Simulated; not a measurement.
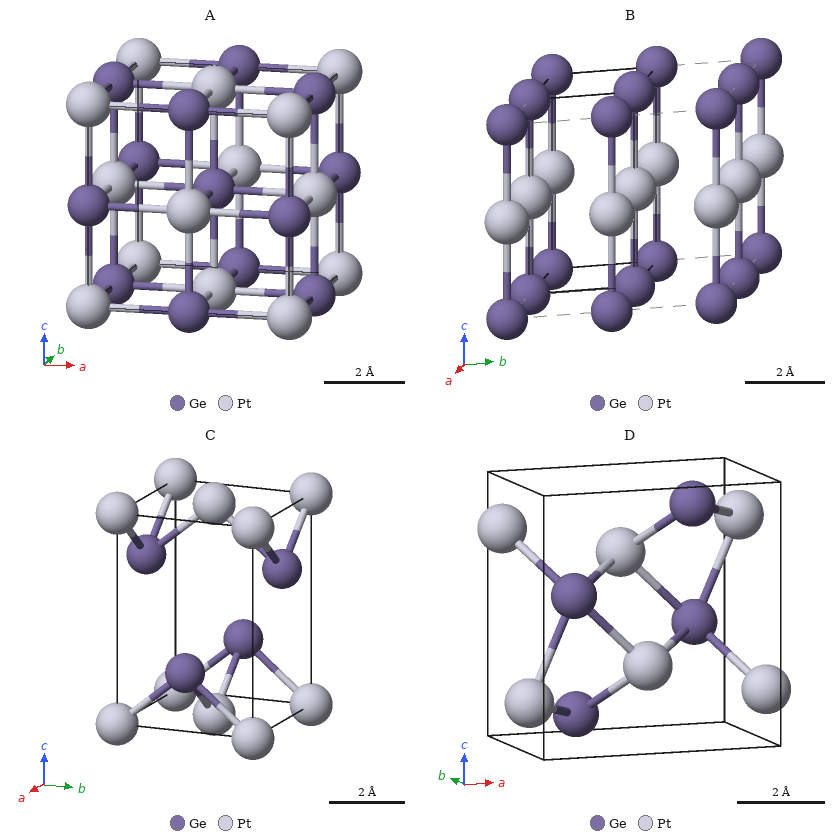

Four structures of GePt, each relaxed to rest (conventional cells in solid outline, small ones repeated, each panel with its own scale). Method: DFT PBE, scalar-relativistic, plane waves, PAW, without spin polarisation.

Give the type and space group of each panel.

A: rock salt (NaCl type), Fm-3m; B: 2 atoms a cell on a primitive hexagonal lattice, P6/mmm; C: 4 atoms a cell on a primitive tetragonal lattice, P4/nmm; D: 8 atoms a cell on a primitive orthorhombic lattice, Pnma.

Rank them by energy, lowest first.

D, then C (+240 meV/atom), A (+268 meV/atom) and B (+451 meV/atom), energies at zero smearing.

Collect the results in a table.

| panel | structure | E − E(lowest) (meV/atom) | volume (Å³/atom) | gap (eV) |
| --- | --- | --- | --- | --- |
| D | Pnma | 0 | 16.9 | metal |
| C | P4/nmm | 240 | 22.6 | metal |
| A | Fm-3m | 268 | 17.7 | metal |
| B | P6/mmm | 451 | 17.3 | metal |

Some of these may be structure types tried for this composition rather than known phases, and the most stable form need not be among them. Gaps are taken on the k-mesh, the band path or extra points of each run.

Timing: 4 timed runs behind this (PBE cell relaxation; inputs of 2 to 16 atoms) needed 15 s to 2 min of wall time each, on 1 to 2 threads of Intel Xeon 6975P-C (Granite Rapids). The hosts were shared with other jobs. The program was a development build.
